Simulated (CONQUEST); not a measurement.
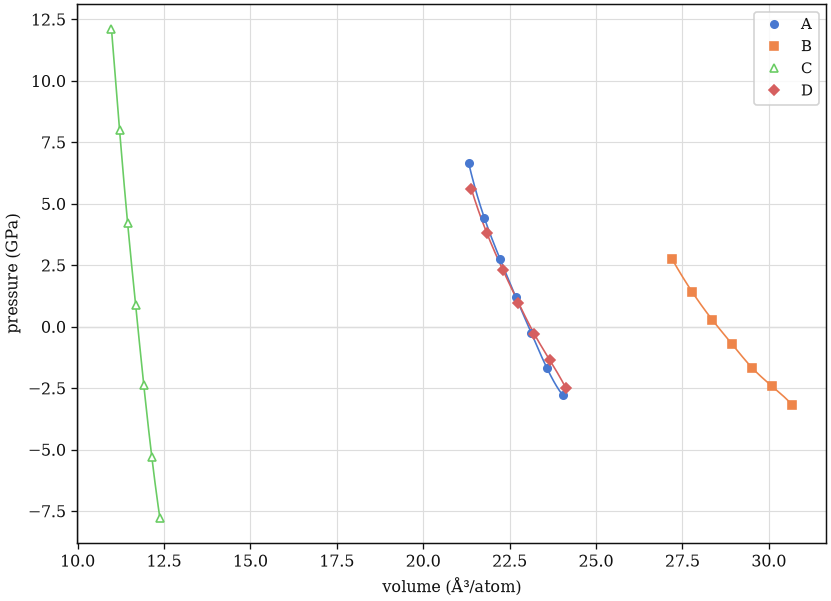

The figure shows the pressure against volume, with one curve for each compound, for AlAs, BP, CdSe and ZnSe (all in space group F-43m (No. 216)). The labels are replaced by letters.

Computed with CONQUEST 1.3: DFT in numerical atomic orbitals with pseudopotentials, no spin polarisation; energies at scaled volumes of the given cell, shape and fractions fixed, counted from the fit's minimum, third-order Birch-Murnaghan fit. Level: PBEsol.

occupations Fermi–Dirac; smearing width 0.05 eV; potentials PseudoDojo NC PBEsol.

Question: Which letter stands for which compound?

Answer: A: AlAs; B: CdSe; C: BP; D: ZnSe.

Time and hardware: 4 timed runs behind this (PBEsol equation of state) needed 5.4 to 18 min of wall time each, on one thread of various AMD EPYC and Intel Xeon processors. The hosts were shared with other jobs, which can slow a run.
